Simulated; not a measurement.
```
CELL_PARAMETERS angstrom
1.23448 -2.16042 -0.24453
-2.48825 -0.00278 0.24449
-0.96708 0.56037 -9.69579
ATOMIC_POSITIONS crystal
B 0.00000 0.00000 0.99719
B 0.33333 0.66667 0.66386
B 0.66667 0.33333 0.33053
N 0.66667 0.33333 0.99748
N 0.00000 0.00000 0.66415
N 0.33333 0.66667 0.33082
```

Space group R3m (the run itself found P1); a cell that goes back to a database of computed crystals (as listed there, or changed since), not necessarily the ambient phase; started from the database structure prototype, which need not be the ambient phase.

Method: DFT, HSE06, plane waves, PAW.

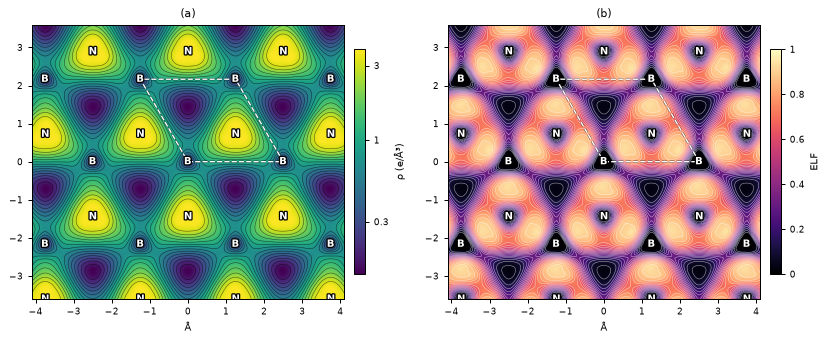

BN. (a) valence charge density (pseudo); (b) electron localisation function on the (001) plane of the conventional cell.

The density is the valence pseudo-density of a PAW calculation; it isn't the true density close to the nuclei.

### Read the bonding off the picture.

The plane passes through B and N nuclei.
B–N (1.44 Å): ρ at the midpoint is about 1.8 e/Å³; the ELF peaks at about 0.95 between the atoms, as expected for a polar covalent bond.
Between the atoms the lowest density in this plane is 0.14 e/Å³.

The HSE06 single point behind this (2 atoms in its input) took 3 min of wall time on 2 threads of Arm Neoverse N1, with a peak memory of 1.3 GiB. Command: `dft run input.yaml --threads 2 --pin off --max-ram 2211MiB --backend cpu --events-out ev --progress --plain --runs-dir out`. The host was shared, so the time is rough. The program was a development build.
